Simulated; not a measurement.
**Run report: W₁₄S₂₇Cl, geometry relaxation (part 4 of 4)**

The same run, continued: W₁₄S₂₇Cl (defect cell, 42 atoms in the cell); DFT PBE+D3(BJ), scalar-relativistic, plane waves, PAW, spin-polarised; cutoff 420 eV, 2×2×2 k-mesh, Gaussian smearing of 0.01 eV, collinear spins. The structure derives from a Materials Project entry. It belongs to a series of runs on one base structure; here: Cl on a S site (f), charge +0, atoms relaxed at the host's cell.

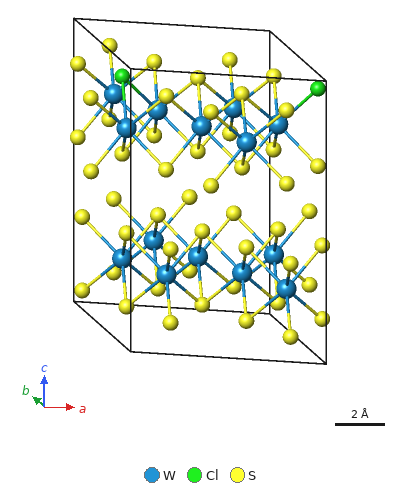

*The geometry at step 3 of the log (ball-and-stick view of the cell of the calculation, seen slightly off an axis; bonded neighbours outside the cell are drawn too).*

Trajectory as extended XYZ (Å, eV, eV/Å), 5 frames, from step=1 to step=5:
```
42
Lattice="7.8853 2.7315 0.0000 -1.5771 -8.1946 0.0000 0.0000 0.0000 -12.1445" Properties=species:S:1:pos:R:3:forces:R:3 step=1 energy=-170872.63846
W     0.0000   -3.6420   -3.0361    0.0000   0.0000  -0.0272
W     3.1541   -3.6420   -3.0361   -0.1014   0.0370  -0.0066
W     1.5771   -0.9105   -3.0361    0.0593  -0.0899   0.0105
W     6.3082   -3.6420   -3.0361    0.0827   0.0693  -0.0066
W     4.7312   -0.9105   -3.0361    0.0482   0.0963   0.0105
W     1.5771   -6.3736   -3.0361   -0.1075  -0.0064   0.0105
W     6.3082    1.8210   -3.0361    0.0186  -0.1063  -0.0066
W     1.5771   -4.5526   -9.1084    0.1666  -0.2201   0.7019
W     4.7312   -4.5526   -9.1084    0.0000   0.0000  -0.0096
W     3.1541   -1.8210   -9.1084   -0.2965  -0.0676   0.0039
W     0.0000   -7.2841   -9.1084    0.0897   0.2906   0.0039
W     6.3082   -1.8210   -9.1084   -0.2739  -0.0342   0.7019
W     4.7312    0.9105   -9.1084    0.2068  -0.2229   0.0039
W     0.0000   -1.8210   -9.1084    0.1073   0.2544   0.7019
Cl    0.0000   -3.6420  -10.6831    0.0000   0.0000  -1.6652
S     3.1541   -3.6420  -10.6831    0.0866   0.0025  -0.1025
S     1.5771   -0.9105  -10.6831    0.0523   0.0758  -0.1778
S     6.3082   -3.6420  -10.6831   -0.0411  -0.0762  -0.1025
S     4.7312   -0.9105  -10.6831   -0.0918   0.0074  -0.1778
S     1.5771   -6.3736  -10.6831    0.0395  -0.0831  -0.1778
S     6.3082    1.8210  -10.6831   -0.0455   0.0737  -0.1025
S     1.5771   -4.5526   -4.6108    0.0013   0.0080  -0.0499
S     4.7312   -4.5526   -4.6108    0.0000   0.0000  -0.0121
S     3.1541   -1.8210   -4.6108    0.0051  -0.0049  -0.0414
S     0.0000   -7.2841   -4.6108   -0.0068  -0.0019  -0.0414
S     6.3082   -1.8210   -4.6108    0.0062  -0.0051  -0.0499
S     4.7312    0.9105   -4.6108    0.0017   0.0069  -0.0414
S     0.0000   -1.8210   -4.6108   -0.0076  -0.0028  -0.0499
S     0.0000   -3.6420   -7.5337    0.0000   0.0000   0.1724
S     3.1541   -3.6420   -7.5337    0.0063  -0.1172   0.0313
S     1.5771   -0.9105   -7.5337   -0.1311  -0.0295   0.0491
S     6.3082   -3.6420   -7.5337   -0.1047   0.0531   0.0313
S     4.7312   -0.9105   -7.5337    0.0911  -0.0988   0.0491
S     1.5771   -6.3736   -7.5337    0.0400   0.1283   0.0491
S     6.3082    1.8210   -7.5337    0.0983   0.0641   0.0313
S     1.5771   -4.5526   -1.4614    0.0025   0.0024   0.0453
S     4.7312   -4.5526   -1.4614    0.0000   0.0000   0.0115
S     3.1541   -1.8210   -1.4614   -0.0046   0.0006   0.0466
S     0.0000   -7.2841   -1.4614    0.0029   0.0037   0.0466
S     6.3082   -1.8210   -1.4614    0.0008  -0.0034   0.0453
S     4.7312    0.9105   -1.4614    0.0018  -0.0043   0.0466
S     0.0000   -1.8210   -1.4614   -0.0033   0.0010   0.0453
42
Lattice="7.8853 2.7315 0.0000 -1.5771 -8.1946 0.0000 0.0000 0.0000 -12.1445" Properties=species:S:1:pos:R:3:forces:R:3 step=2 energy=-170872.75192
W     0.0000   -3.6420   -3.0459    0.0000   0.0000   0.0257
W     3.1406   -3.6375   -3.0433    0.1449  -0.0542   0.0013
W     1.5840   -0.9225   -3.0421   -0.0753   0.1376   0.0031
W     6.3189   -3.6326   -3.0433   -0.1194  -0.0984   0.0013
W     4.7380   -0.8985   -3.0421   -0.0815  -0.1340   0.0031
W     1.5632   -6.3736   -3.0421    0.1568  -0.0036   0.0031
W     6.3110    1.8070   -3.0433   -0.0255   0.1526   0.0013
W     1.5478   -4.5547   -9.0929    0.2972  -0.0313   0.1457
W     4.7312   -4.5526   -9.1017    0.0000   0.0000  -0.0067
W     3.1069   -1.8331   -9.0915    0.3319   0.1273  -0.0667
W     0.0132   -7.2372   -9.0915   -0.0557  -0.3511  -0.0667
W     6.3210   -1.7946   -9.0929   -0.1757  -0.2417   0.1457
W     4.7652    0.8757   -9.0915   -0.2762   0.2238  -0.0667
W     0.0164   -1.8453   -9.0929   -0.1215   0.2730   0.1457
Cl    0.0000   -3.6420  -10.8168    0.0000   0.0000  -0.2074
S     3.1425   -3.6524  -10.6739   -0.0257   0.0126   0.0813
S     1.5681   -0.8713  -10.6776    0.0411  -0.0499   0.0986
S     6.3051   -3.6268  -10.6739    0.0238   0.0160   0.0813
S     4.7017   -0.9379  -10.6776    0.0227   0.0606   0.0986
S     1.6155   -6.3854  -10.6776   -0.0638  -0.0107   0.0986
S     6.3230    1.8161  -10.6739    0.0019  -0.0286   0.0813
S     1.5719   -4.5546   -4.6250    0.0032   0.0078   0.0584
S     4.7312   -4.5526   -4.6064    0.0000   0.0000  -0.0109
S     3.1643   -1.8186   -4.6217   -0.0219  -0.0185   0.0442
S    -0.0030   -7.2941   -4.6217   -0.0051   0.0282   0.0442
S     6.3090   -1.8156   -4.6250    0.0052  -0.0066   0.0584
S     4.7240    0.9181   -4.6217    0.0270  -0.0097   0.0442
S     0.0043   -1.8244   -4.6250   -0.0083  -0.0011   0.0584
S     0.0000   -3.6420   -7.4848    0.0000   0.0000  -0.2427
S     3.1404   -3.6689   -7.5227   -0.0361   0.0397  -0.0567
S     1.5491   -0.8823   -7.5167    0.0434  -0.0420  -0.0708
S     6.2919   -3.6167   -7.5227    0.0524   0.0114  -0.0567
S     4.7207   -0.9489   -7.5167    0.0147   0.0586  -0.0708
S     1.6155   -6.3635   -7.5167   -0.0581  -0.0165  -0.0708
S     6.3383    1.8225   -7.5227   -0.0163  -0.0511  -0.0567
S     1.5703   -4.5531   -1.4627    0.0299  -0.0088  -0.0696
S     4.7312   -4.5526   -1.4802    0.0000   0.0000   0.0338
S     3.1633   -1.8191   -1.4628   -0.0172  -0.0179  -0.0335
S    -0.0029   -7.2931   -1.4628   -0.0069   0.0239  -0.0335
S     6.3111   -1.8149   -1.4627   -0.0225  -0.0215  -0.0696
S     4.7248    0.9175   -1.4628    0.0241  -0.0059  -0.0335
S     0.0038   -1.8266   -1.4627   -0.0073   0.0302  -0.0696
42
Lattice="7.8853 2.7315 0.0000 -1.5771 -8.1946 0.0000 0.0000 0.0000 -12.1445" Properties=species:S:1:pos:R:3:forces:R:3 step=3 energy=-170872.78502
W     0.0000   -3.6420   -3.0266    0.0000   0.0000   0.0039
W     3.1499   -3.6407   -3.0260   -0.0003   0.0067  -0.0103
W     1.5796   -0.9133   -3.0249    0.0012  -0.0141  -0.0064
W     6.3114   -3.6391   -3.0260    0.0060  -0.0031  -0.0103
W     4.7323   -0.9069   -3.0249    0.0117   0.0081  -0.0064
W     1.5734   -6.3744   -3.0249   -0.0128   0.0061  -0.0064
W     6.3092    1.8167   -3.0260   -0.0056  -0.0036  -0.0103
W     1.5621   -4.5537   -9.1082    0.0454  -0.0161   0.0706
W     4.7312   -4.5526   -9.1156    0.0000   0.0000   0.0072
W     3.1318   -1.8254   -9.1101   -0.0282  -0.0262  -0.0178
W     0.0074   -7.2626   -9.1101   -0.0086   0.0375  -0.0178
W     6.3146   -1.8075   -9.1082   -0.0366  -0.0313   0.0706
W     4.7461    0.8933   -9.1101    0.0368  -0.0113  -0.0178
W     0.0085   -1.8334   -9.1082   -0.0088   0.0474   0.0706
Cl    0.0000   -3.6420  -10.8431    0.0000   0.0000  -0.0191
S     3.1502   -3.6464  -10.6879   -0.0052   0.0005   0.0400
S     1.5762   -0.8896  -10.6930   -0.0005  -0.0125   0.0451
S     6.3064   -3.6365  -10.6879    0.0030   0.0043   0.0400
S     4.7134   -0.9217  -10.6930    0.0111   0.0058   0.0451
S     1.5956   -6.3833  -10.6930   -0.0105   0.0067   0.0451
S     6.3139    1.8199  -10.6879    0.0022  -0.0048   0.0400
S     1.5760   -4.5533   -4.6029   -0.0084   0.0021  -0.0071
S     4.7312   -4.5526   -4.5975    0.0000   0.0000  -0.0068
S     3.1569   -1.8212   -4.6022   -0.0043   0.0051  -0.0065
S    -0.0015   -7.2864   -4.6022    0.0066   0.0011  -0.0065
S     6.3081   -1.8198   -4.6029    0.0060   0.0062  -0.0071
S     4.7299    0.9130   -4.6022   -0.0023  -0.0063  -0.0065
S     0.0011   -1.8216   -4.6029    0.0024  -0.0084  -0.0071
S     0.0000   -3.6420   -7.5192    0.0000   0.0000  -0.1435
S     3.1471   -3.6582   -7.5391   -0.0220  -0.0082   0.0035
S     1.5601   -0.8984   -7.5346   -0.0135  -0.0193  -0.0045
S     6.2977   -3.6279   -7.5391    0.0039   0.0232   0.0035
S     4.7291   -0.9312   -7.5346    0.0234  -0.0021  -0.0045
S     1.5960   -6.3650   -7.5346   -0.0099   0.0213  -0.0045
S     6.3257    1.8231   -7.5391    0.0181  -0.0149   0.0035
S     1.5769   -4.5534   -1.4496    0.0028  -0.0052  -0.0347
S     4.7312   -4.5526   -1.4537    0.0000   0.0000  -0.0135
S     3.1561   -1.8215   -1.4477   -0.0064   0.0060  -0.0146
S    -0.0014   -7.2856   -1.4477    0.0084   0.0026  -0.0146
S     6.3075   -1.8204   -1.4496   -0.0059   0.0001  -0.0347
S     4.7305    0.9125   -1.4477   -0.0020  -0.0085  -0.0146
S     0.0009   -1.8208   -1.4496    0.0030   0.0050  -0.0347
42
Lattice="7.8853 2.7315 0.0000 -1.5771 -8.1946 0.0000 0.0000 0.0000 -12.1445" Properties=species:S:1:pos:R:3:forces:R:3 step=4 energy=-170872.74931 accepted=F
W     0.0000   -3.6420   -3.0418    0.0000   0.0000  -0.0349
W     3.1507   -3.6395   -3.0530   -0.0338   0.0231   0.1320
W     1.5795   -0.9143   -3.0504    0.0146   0.0514   0.1106
W     6.3121   -3.6403   -3.0530    0.0369   0.0178   0.1320
W     4.7332   -0.9065   -3.0504   -0.0518  -0.0130   0.1106
W     1.5726   -6.3738   -3.0504    0.0371  -0.0384   0.1106
W     6.3077    1.8168   -3.0530   -0.0031  -0.0408   0.1320
W     1.5667   -4.5554   -9.0793    0.1386  -0.0696  -0.3587
W     4.7312   -4.5526   -9.0733    0.0000   0.0000  -0.2001
W     3.1281   -1.8278   -9.0930    0.1150  -0.0411   0.1637
W     0.0071   -7.2582   -9.0930   -0.0931  -0.0790   0.1637
W     6.3110   -1.8106   -9.0793   -0.1296  -0.0853  -0.3587
W     4.7500    0.8914   -9.0930   -0.0219   0.1201   0.1637
W     0.0076   -1.8286   -9.0793   -0.0091   0.1548  -0.3587
Cl    0.0000   -3.6420  -10.8262    0.0000   0.0000  -0.0750
S     3.1506   -3.6539  -10.6536    0.0552   0.0212  -0.1012
S     1.5732   -0.8939  -10.6596    0.0111   0.0652  -0.2034
S     6.2997   -3.6331  -10.6536   -0.0092  -0.0584  -0.1012
S     4.7187   -0.9222  -10.6596   -0.0620  -0.0229  -0.2034
S     1.5934   -6.3785  -10.6596    0.0509  -0.0422  -0.2034
S     6.3203    1.8239  -10.6536   -0.0460   0.0372  -0.1012
S     1.5646   -4.5491   -4.6260    0.1044  -0.0267   0.0040
S     4.7312   -4.5526   -4.6155    0.0000   0.0000  -0.1345
S     3.1562   -1.8172   -4.6227    0.0193  -0.0416  -0.0696
S     0.0023   -7.2879   -4.6227   -0.0456   0.0041  -0.0696
S     6.3174   -1.8120   -4.6260   -0.0753  -0.0771   0.0040
S     4.7267    0.9104   -4.6227    0.0263   0.0375  -0.0696
S     0.0032   -1.8336   -4.6260   -0.0291   0.1038   0.0040
S     0.0000   -3.6420   -7.5578    0.0000   0.0000   0.8347
S     3.1363   -3.6583   -7.5139    0.0744   0.0466   0.1194
S     1.5587   -0.9031   -7.5214    0.0490   0.1033   0.1493
S     6.3031   -3.6185   -7.5139    0.0032  -0.0877   0.1194
S     4.7339   -0.9301   -7.5214   -0.1139  -0.0092   0.1493
S     1.5927   -6.3614   -7.5214    0.0649  -0.0941   0.1493
S     6.3312    1.8137   -7.5139   -0.0776   0.0411   0.1194
S     1.5826   -4.5575   -1.4771   -0.0244   0.0430   0.0706
S     4.7312   -4.5526   -1.4737    0.0000   0.0000  -0.0983
S     3.1526   -1.8180   -1.4655    0.0379  -0.0444  -0.1142
S     0.0034   -7.2843   -1.4655   -0.0574  -0.0106  -0.1142
S     6.3011   -1.8233   -1.4771    0.0494  -0.0003   0.0706
S     4.7293    0.9077   -1.4655    0.0195   0.0550  -0.1142
S     0.0015   -1.8138   -1.4771   -0.0250  -0.0426   0.0706
42
Lattice="7.8853 2.7315 0.0000 -1.5771 -8.1946 0.0000 0.0000 0.0000 -12.1445" Properties=species:S:1:pos:R:3:forces:R:3 step=5 energy=-170872.79069
W     0.0000   -3.6420   -3.0390    0.0000   0.0000  -0.0085
W     3.1501   -3.6400   -3.0400   -0.0007  -0.0015  -0.0036
W     1.5799   -0.9135   -3.0390   -0.0027   0.0014  -0.0034
W     6.3120   -3.6396   -3.0400   -0.0009   0.0013  -0.0036
W     4.7324   -0.9065   -3.0390    0.0001  -0.0030  -0.0034
W     1.5730   -6.3745   -3.0390    0.0025   0.0016  -0.0034
W     6.3085    1.8166   -3.0400    0.0016   0.0001  -0.0036
W     1.5660   -4.5550   -9.0934    0.0098  -0.0039  -0.0116
W     4.7312   -4.5526   -9.0996    0.0000   0.0000   0.0020
W     3.1310   -1.8269   -9.0961   -0.0049  -0.0013   0.0013
W     0.0065   -7.2612   -9.0961    0.0014   0.0049   0.0013
W     6.3116   -1.8103   -9.0934   -0.0083  -0.0065  -0.0116
W     4.7478    0.8935   -9.0961    0.0036  -0.0036   0.0013
W     0.0076   -1.8294   -9.0934   -0.0015   0.0104  -0.0116
Cl    0.0000   -3.6420  -10.8363    0.0000   0.0000   0.0227
S     3.1508   -3.6469  -10.6726    0.0048  -0.0019   0.0059
S     1.5764   -0.8901  -10.6769   -0.0032   0.0073   0.0027
S     6.3057   -3.6368  -10.6726   -0.0041  -0.0032   0.0059
S     4.7138   -0.9212  -10.6769   -0.0048  -0.0064   0.0027
S     1.5950   -6.3833  -10.6769    0.0079  -0.0009   0.0027
S     6.3141    1.8206  -10.6726   -0.0008   0.0051   0.0059
S     1.5748   -4.5526   -4.6163    0.0023  -0.0007   0.0024
S     4.7312   -4.5526   -4.6106    0.0000   0.0000  -0.0061
S     3.1568   -1.8206   -4.6160    0.0008  -0.0004  -0.0002
S    -0.0010   -7.2867   -4.6160   -0.0008  -0.0005  -0.0002
S     6.3093   -1.8191   -4.6163   -0.0017  -0.0016   0.0024
S     4.7294    0.9126   -4.6160    0.0000   0.0009  -0.0002
S     0.0011   -1.8230   -4.6163   -0.0005   0.0023   0.0024
S     0.0000   -3.6420   -7.5181    0.0000   0.0000  -0.0142
S     3.1460   -3.6586   -7.5234   -0.0040  -0.0027   0.0003
S     1.5597   -0.8989   -7.5213   -0.0038   0.0006   0.0021
S     6.2979   -3.6268   -7.5234   -0.0003   0.0048   0.0003
S     4.7298   -0.9313   -7.5213    0.0014  -0.0036   0.0021
S     1.5958   -6.3643   -7.5213    0.0025   0.0030   0.0021
S     6.3266    1.8223   -7.5234    0.0043  -0.0022   0.0003
S     1.5779   -4.5542   -1.4646   -0.0043   0.0040   0.0060
S     4.7312   -4.5526   -1.4675    0.0000   0.0000  -0.0037
S     3.1559   -1.8208   -1.4616   -0.0007   0.0001   0.0008
S    -0.0007   -7.2858   -1.4616    0.0005   0.0006   0.0008
S     6.3064   -1.8210   -1.4646    0.0056   0.0017   0.0060
S     4.7301    0.9120   -1.4616    0.0003  -0.0007   0.0008
S     0.0010   -1.8195   -1.4646   -0.0013  -0.0057   0.0060
```

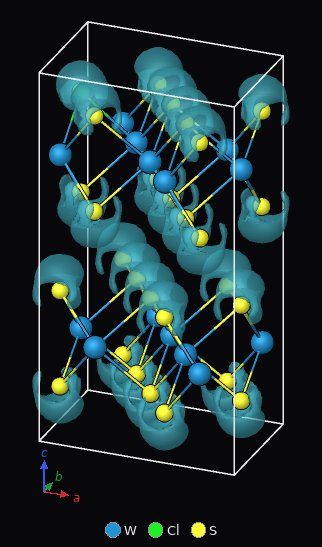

*Isosurface of the ELF at 0.85 (cyan), seen slightly off an axis. Core shells and regions of very low density are left out. Sticks mark near contacts. The outline is the calculation cell.*

Values along some short contacts: W–S (2.40 Å): the ELF is about 0.50 at the midpoint. W–Cl (2.51 Å): the ELF is about 0.30 at the midpoint. The plotted fields are those of the smooth pseudo-waves, so they aren't physical inside the PAW spheres.

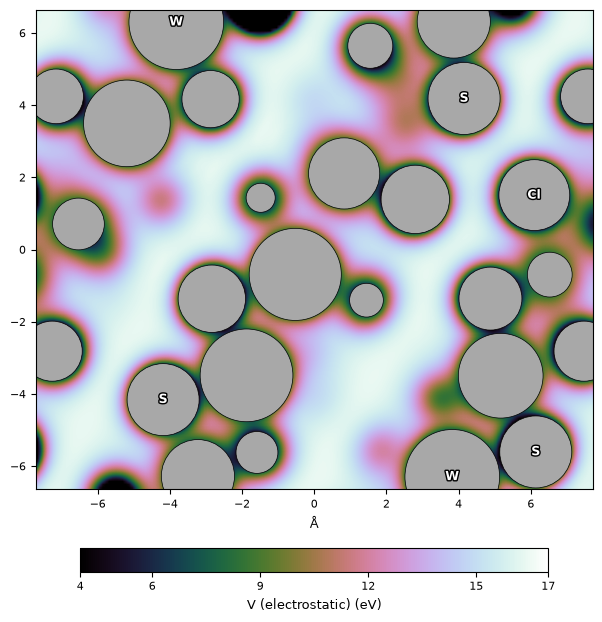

*Electrostatic potential (local pseudopotential plus Hartree) felt by an electron on the (111) plane of the calculation cell. Grey discs, where drawn, cover atomic cores.*

Outside the cores the potential energy rises away from the atoms and is highest about 2.1 Å from the nearest atoms; outside the discs it spans about 12 eV, and its zero is arbitrary.

A run of the PBE+D3(BJ) relaxation behind this (42 atoms in its input) took 4.6 min (wall time) on 4 threads of Arm Neoverse V1, with a peak memory of 3.5 GiB. Launch command: `dft run input.yaml --threads 4 --pin off --max-ram 6144MiB --backend cpu --events-out ev --progress --plain --runs-dir out`. The machine was shared with other jobs. The program was a development build.
